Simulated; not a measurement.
# Energy of TaN along a strain of the cell

System: TaN (Fmmm, 2 atoms in the cell).
Method: DFT PBE, scalar-relativistic, plane waves, PAW, no spin polarisation.

The 8 runs differ only in the geometry, by a strain of the cell at fixed fractional positions. Against run 4, the strain is εxx = −0.93 η and εyy = η. The structure derives from an entry of the Crystallography Open Database.

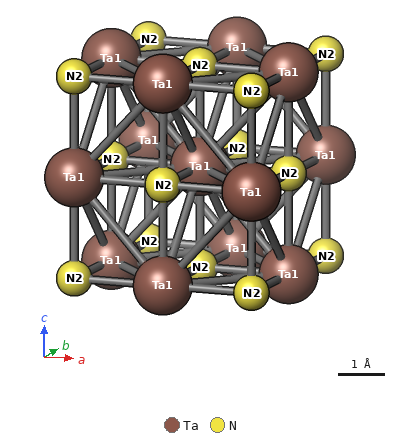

Figure 1. The structure of run 4 (ball-and-stick view of the cell 4 times as large as that of the calculation, set on its symmetry axes, seen slightly off an axis; atoms are numbered from 1 in the order of the input).

### Input of run 4
```yaml
crystal:
  lattice:
    - [0.0, 2.0972875, 2.179]
    - [2.2607125, 0.0, 2.179]
    - [2.2607125, 2.0972875, 0.0]
  atoms:
    - { symbol: Ta, position: [0.5, 0.5, 0.5] }
    - { symbol: "N", position: [0.0, 0.0, 0.0] }
basis:
  ecutwfc: 420
kpoints:
  mp_grid: { grid: [18, 18, 18] }
hamiltonian:
  xc: pbe
scf:
  occupations: { method: gaussian, width: 0.02 }
output:
  forces: true
  stress: true
  eigenvalues: true
```

Command:
```bash
dft run input.yaml --threads 1 --pin off --max-ram 2560MiB --backend cpu --events-out ev --progress --plain --runs-dir out
```

Lattice vectors (Å) and fractional positions of run 4:
```
   0.000000    2.097288    2.179000
   2.260712    0.000000    2.179000
   2.260712    2.097288    0.000000
Ta  0.500000  0.500000  0.500000
N   0.000000  0.000000  0.000000
```

Run 7 differs from it as follows:
```diff
-    - [0.0, 2.0972875, 2.179]
-    - [2.2607125, 0.0, 2.179]
-    - [2.2607125, 2.0972875, 0.0]
+    - [0.0, 2.28795, 2.179]
+    - [2.07005, 0.0, 2.179]
+    - [2.07005, 2.28795, 0.0]
```

### Results, with one run withheld

| run | strain parameter η (%) | free energy per atom, from the lowest run given (meV) | pressure (GPa) |
| --- | --- | --- | --- |
| 1 | −5.1948 | 328.85 | 39.04 |
| 2 | −3.8961 | 237.79 | 32.56 |
| 3 | −2.5974 | 163.26 | 27.07 |
| 4 | 0.0000 | 56.23 | 19.00 |
| 5 | 1.2987 | 21.29 | 16.46 |
| 6 | 2.5974 | 0.00 | 14.99 |
| 7 | 9.0909 | ? | ? |
| 8 | 14.2857 | 436.41 | 46.63 |

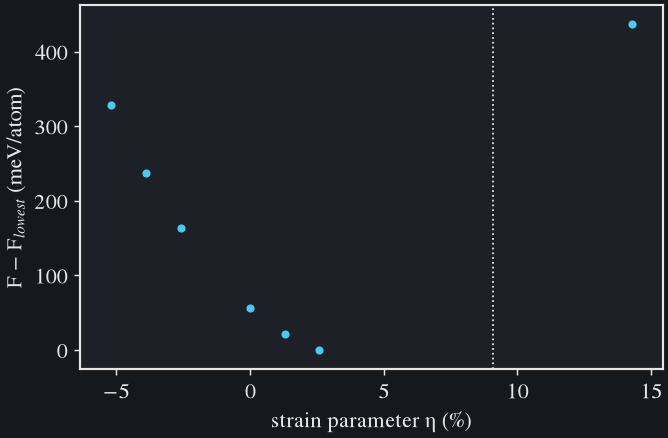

Figure 2. Free energy per atom of the runs given; the dotted line marks run 7.

What should run 7 give?

A cubic polynomial in the coordinate, fitted to the 7 runs given, misses them by at most 1.42 meV per atom. With x = η − 0.9276, it reads F = 29.236 − 23.788 x + 4.0777 x² − 0.0011294 x³ (meV per atom). At run 7 it gives 106.17 meV per atom, and the run itself gives 103.80. The fit has its minimum at η = 3.8480 %.

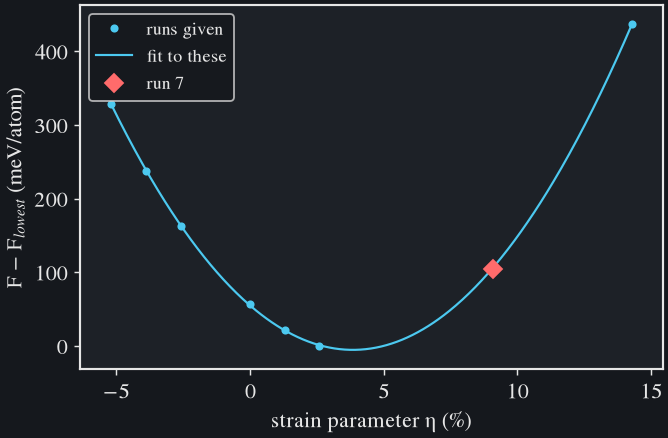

Figure 3. The fit and the withheld run.

### Output, shortened to warnings, some set-up lines, iterations and results (run 7)
```
Basis set: ecut = 420 eV, 383 PW (Γ), exchange–correlation on 48×48×48 points (8 copies of the dense FFT grid, shifted against one another)
Symmetry: 8 space group operations
k-points: 865 of 5832
Initial density: superposition of atomic densities (neutral atoms: chi_scale 0, normalization atom), corrected by the library's trained network
[...]
SCF iter   1: F=—  HF=-10317.659289 eV  |F-HF|=—  |Δ(HF+E_count)|=         —  Δρ=4.53e-3  dr2=2.04e-3  ethr=1.77e-3  ⟨swp⟩=6.1  Hψ=58508  notcnv=0
SCF iter   2: F=—  HF=-10317.659466 eV  |F-HF|=—  |Δ(HF+E_count)|=   1.77e-4  Δρ=2.60e-3  dr2=7.77e-4  ethr=1.14e-5  ⟨swp⟩=2.0  Hψ=23284  notcnv=0  defer=43
SCF iter   3: F=—  HF=-10317.659352 eV  |F-HF|=—  |Δ(HF+E_count)|=   1.14e-4  Δρ=4.64e-4  dr2=1.83e-5  ethr=4.31e-6  ⟨swp⟩=2.1  Hψ=17033  notcnv=0  defer=43
SCF iter   4: F=—  HF=-10317.659343 eV  |F-HF|=—  |Δ(HF+E_count)|=   9.03e-6  Δρ=1.69e-4  dr2=1.62e-6  ethr=1.02e-7  ⟨swp⟩=2.1  Hψ=18288  notcnv=0  defer=43
SCF iter   5: F=-10317.659343 eV  HF=-10317.659343 eV  |F-HF|=5.05e-8  |Δ(HF+E_count)|=   2.35e-7  Δρ=3.03e-5  dr2=7.33e-8  ethr=9.01e-9  ⟨swp⟩=2.1  Hψ=14861  notcnv=0  …
SCF iter   6: F=-10317.659343 eV  HF=-10317.659343 eV  |F-HF|=6.44e-9  |Δ(HF+E_count)|=   2.30e-8  Δρ=1.10e-5  dr2=9.31e-9  ethr=4.07e-10  ⟨swp⟩=2.5  Hψ=42041  notcnv=0
SCF 1 converged in 6 iterations: F = -10317.659343 eV  dr2 = 9.31e-9
SCF converged after 6 iterations
Free energy (F): -10317.659343 eV
Harris-Foulkes:  -10317.659343 eV  (|F-HF|=6.44e-9)
Internal energy: -10317.659059 eV  (E = F + TS)
E sigma→0 (E₀):  -10317.659201 eV
Entropy (-TS):   -0.000284 eV (-0.142 meV/atom)
Fermi energy:    22.377183 eV
--- Per-component energies (eV) ---
  E_band       = -32.616753
  E_kinetic    = 504.687297
  E_local      = -569.953700  (includes V_loc(G=0)·N_el)
  E_nonlocal   = 60.842642
  E_hartree    = 194.616073
  E_xc         = -281.147350
  E_vxc        = -283.993280  (∫ρ·V_xc dr)
  E_paw        = -8524.929248  (= ΣΔE_a)
  E_vpaw       = -133.430386  (= ΣTr[D̂ρ^β])
  E_aug_tail   = 0.000240  (compensation charges beyond the density's cutoff)
  E_ewald      = -1701.775013
  E_smearing   = -0.000284  (= −TS)
  E_closure    = -0.000000  (closes the sum)
  Σ components = -10317.659343   (vs F -10317.659343, Δ=0.00e0)
--- Forces (eV/Å), atoms counted from 1 ---
  atom   1  Ta     0.00000000     0.00000000     0.00000000
  atom   2  N      0.00000000     0.00000000    -0.00000000
  max |Σ_I F_I| component: 3.16e-30 eV/Å
--- Stress (GPa, compression-positive) ---
       58.336285       0.000000       0.000000
        0.000000      -4.997987       0.000000
        0.000000       0.000000      14.256888
  P = ⅓ Tr σ = 22.5317 GPa (225.317 kbar)
```

Notes: Spin–orbit coupling is left out, which matters for Ta.

Timing: 8 timed runs behind this (PBE single point; inputs of 2 atoms) took 34 to 37 s of wall time each (median 36 s), on one thread of Intel Xeon at 2.5 GHz (Skylake/Cascade Lake). The hosts were shared, so the times are rough. The program was a development build.
